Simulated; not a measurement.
System: GaN.

Input file:

```
crystal:
  lattice:
    - [3.3574940043, -0.0636491754, 0.0]
    - [-1.733868805, 2.6363297728, 0.0]
    - [0.0, 0.0, 5.1851394219]
  atoms:
    - { symbol: Ga, position: [0.3333333333, 0.6666666667, 0.9991906513] }
    - { symbol: Ga, position: [0.6666666667, 0.3333333333, 0.4991906513] }
    - { symbol: "N", position: [0.3333333333, 0.6666666667, 0.3758093487] }
    - { symbol: "N", position: [0.6666666667, 0.3333333333, 0.8758093487] }
basis:
  ecutwfc: 520.0
kpoints:
  mp_grid: { grid: [12, 12, 6] }
hamiltonian:
  xc: pbesol
scf:
  occupations: { method: gaussian, width: 0.05 }
output:
  forces: true
  stress: true
  eigenvalues: true
  write_density: true
  write_potential: true
  elf: true
  volumetric_format: npy
```

Command:

```sh
dft run input.yaml --threads 1 --pin off --max-ram 2048MiB --backend cpu --events-out ev --progress --plain --runs-dir out
```

Below, planes, directions and counts refer to the conventional cell (a = 3.04 Å, b = 5.19 Å, c = 3.16 Å, α = 90.00°, β = 114.41°, γ = 90.00°).

Space group P2₁; changed on purpose from its base cell (engineering shear strain xy -0.0400, strain +e along x and -e along y +0.0550); not relaxed (largest force 1.3 eV/Å); computed pressure about 2 GPa in this cell.

Computed with an electronic-structure code, DFT PBEsol, scalar-relativistic, plane waves, PAW.

### Predict the valence pseudo-density and electron localisation function between the atoms.

Ga–N (1.95 Å): ρ is about 0.76 e/Å³ halfway; the ELF peaks at about 0.85 in the valence shell of N, 0.7 Å from its nucleus, and is about 0.50 at the midpoint.

### Does the calculation make it a metal, or give it a gap?

It is gapped, with a Kohn–Sham gap of 1.6 eV at the computed k-points, an upper bound to the gap of this method.

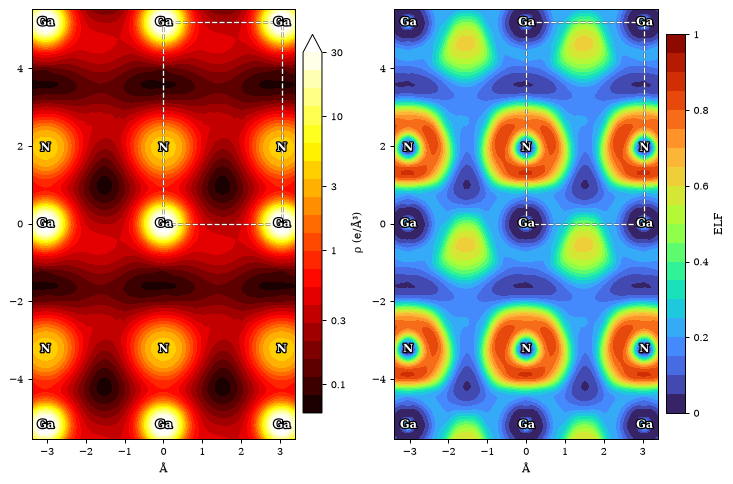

Computed valence pseudo-density and electron localisation function on the (001) plane of the conventional cell, in this order. 

Cost: the PBEsol single point behind this (4 atoms in its input) took 21 s of wall time on one thread of Intel Xeon 6975P-C (Granite Rapids). The host was shared, and the program was a development build.
